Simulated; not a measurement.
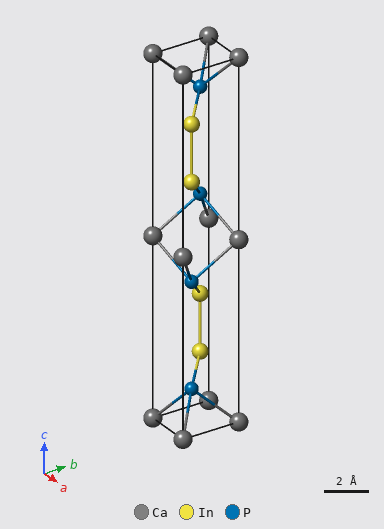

An orthographic ball-and-stick view of the structure, slightly off an axis. Thin lines show the conventional unit cell, with boundary atoms drawn in all their periodic places. Cell: a = 4.02 Å, b = 4.02 Å, c = 17.40 Å, α = 90.00°, β = 90.00°, γ = 120.00°.

The structure is a measured structure from the Crystallography Open Database, scaled to 99.8 % of the listed volume; no relaxation was done. It was run through an electronic-structure code as a DFT input.

Q: Caption:

A: The formula is CaIn$_{2}$P$_{2}$. It takes space group P6_3/mmc (No. 194) on a primitive hexagonal lattice. The cell has 10 atoms, namely 2 Ca, 4 In, 4 P. Each Ca atom is coordinated by six P in an octahedral arrangement at about 2.9 Å. Each In atom has three P and one In in a distorted tetrahedral arrangement (about 2.6 Å to P, 2.8 Å to In) around it. Around each P lie three Ca and three In in a distorted octahedral arrangement (about 2.9 Å to Ca, 2.6 Å to In). With all bonds counted the structure is a three-dimensional framework. Leaving out the bonds to Ca, what remains is InP layers parallel to (001).

Computed with DFT, PAW plane waves, r2SCAN. Settings: E_cut = 500 eV, k-points about 0.26 Å⁻¹ apart, Gaussian smearing of 0.12 eV, no spin polarisation.

Q: Is the electronic structure metallic or gapped?

A: A semiconductor at this level, with a gap of 1.05 eV on the k-mesh.

Q: What net charge does each kind of atom have (Bader)?

A: Ca +1.45 e; In +0.67 e; P -1.39 e.

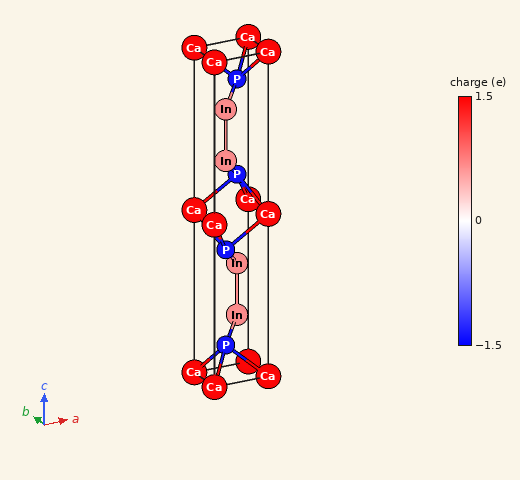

The atoms coloured by those charges. The run's cell of 10 atoms is drawn, so axes and origin can differ from the first picture.

Q: Does this geometry sit at a stationary point of the energy?

A: No. The largest force is 0.08 eV/Å, on P. The pressure is 1.3 GPa, so the cell would expand.

Cost: the run behind this (10 atoms in its input) took 83 s (wall time) on one thread (processor not recorded). The program was a development build.
